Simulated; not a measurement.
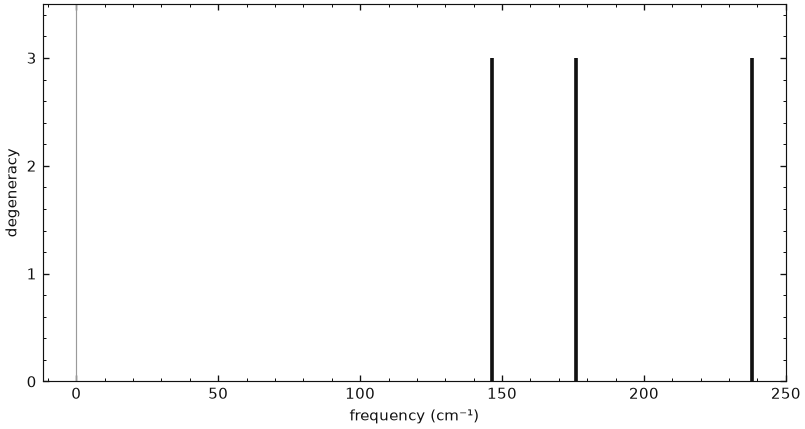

The picture above shows the zone-centre optical phonon frequencies (the three acoustic modes are left out).

Calculation: harmonic phonon frequencies at the zone centre with atoms at rest in the given cell, without the long-range term of polar modes, the three translations left out, imaginary frequencies are negative; plane waves with PAW datasets, Γ-centred k mesh. Level: PBEsol, no spin polarisation.

> For which of these solids was it computed?
A. ZnPt, P4/mmm (No. 123), 14.2 Å³/atom
B. Li₃Au, Fm-3m (No. 225), 15.3 Å³/atom
C. Cu₃Pd, Pm-3m (No. 221), 12.5 Å³/atom

C, Cu₃Pd: modes from 146.5 to 238.2 cm⁻¹. The others give: Li₃Au, modes from 165.4 to 368.5 cm⁻¹; ZnPt, modes from 150.4 to 194.5 cm⁻¹.

For Cu₃Pd, limits of the calculation: metal sensitive to the k mesh.

For Li₃Au, limits of the calculation: metal sensitive to the k mesh.

For ZnPt, limits of the calculation: metal sensitive to the k mesh.

Time and hardware: 3 timed runs behind this (PBEsol phonon) took 73 s to 20 min of wall time each, on one thread of Arm Neoverse V1 or Arm Neoverse V2. The hosts were shared, so the times are rough. The program was a development build.
